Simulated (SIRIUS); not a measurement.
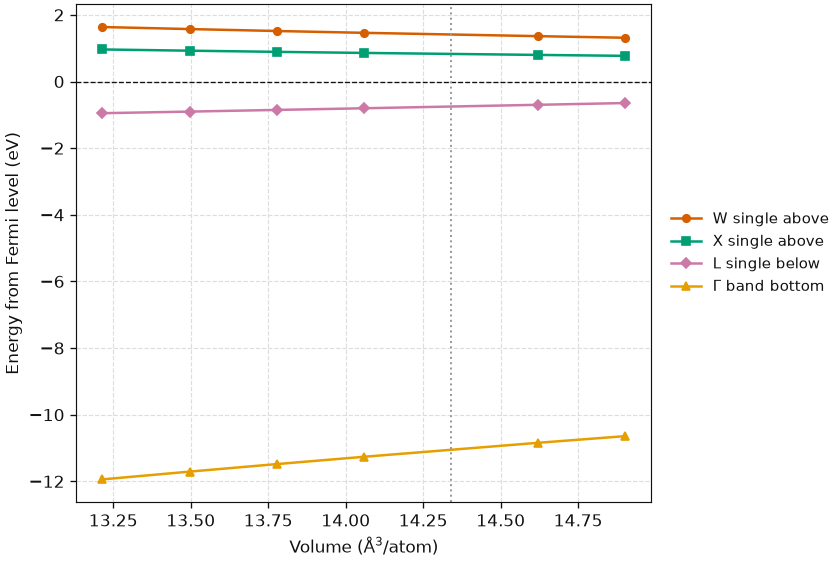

Levels at named k points against volume, from the Fermi level of each run. Each is named by its point, its degeneracy (spin aside) and its side of the Fermi level at the middle volume, where it is the nearest level on that side; the band bottom is the lowest valence level above the core-like shells. One run is left out (dotted line).

System: fcc Ir, space group Fm-3m (No. 225), 1 atom in the primitive cell. The cell is scaled at fixed shape and fractional positions; at the middle volume, cubic a = 3.831 Å. Computed with SIRIUS: LDA, all-electron FP-LAPW, no spin polarisation, no spin-orbit coupling, 12×12×12 k mesh, Gaussian smearing of 0.1 eV.

| volume | W single above (eV) | X single above (eV) | L single below (eV) | Γ band bottom (eV) |
| --- | --- | --- | --- | --- |
| 13.22 Å³/atom | 1.64 | 0.96 | −0.95 | −11.94 |
| 13.50 Å³/atom | 1.57 | 0.93 | −0.90 | −11.71 |
| 13.78 Å³/atom | 1.52 | 0.89 | −0.85 | −11.48 |
| 14.06 Å³/atom | 1.46 | 0.86 | −0.80 | −11.26 |
| 14.62 Å³/atom | 1.36 | 0.80 | −0.70 | −10.84 |
| 14.90 Å³/atom | 1.31 | 0.77 | −0.65 | −10.64 |

### Estimate the levels at 14.34 Å³/atom.

Fits against the logarithm of the volume give +1.41 eV for W single above, +0.83 eV for X single above, −0.75 eV for L single below and −11.05 eV for Γ band bottom. The run gives +1.41, +0.83, −0.75 and −11.05 eV; the largest miss is under 0.01 eV.

### How does the occupied bandwidth scale with volume?

The Fermi level lies 11.94 eV above the band bottom at the smallest volume and 10.64 eV at the largest, a power law of about V^−0.96.

Spin-orbit coupling is left out, which matters for Ir. The k mesh is thin for a metal, so its Fermi level is uncertain. The Fermi level is that of this mesh and smearing.

Cost: 7 timed runs behind this (LDA equation of state) took 42 to 44 s of wall time each (median 43 s), on one thread of Arm Neoverse V1. The hosts were shared with other jobs, which can slow a run.
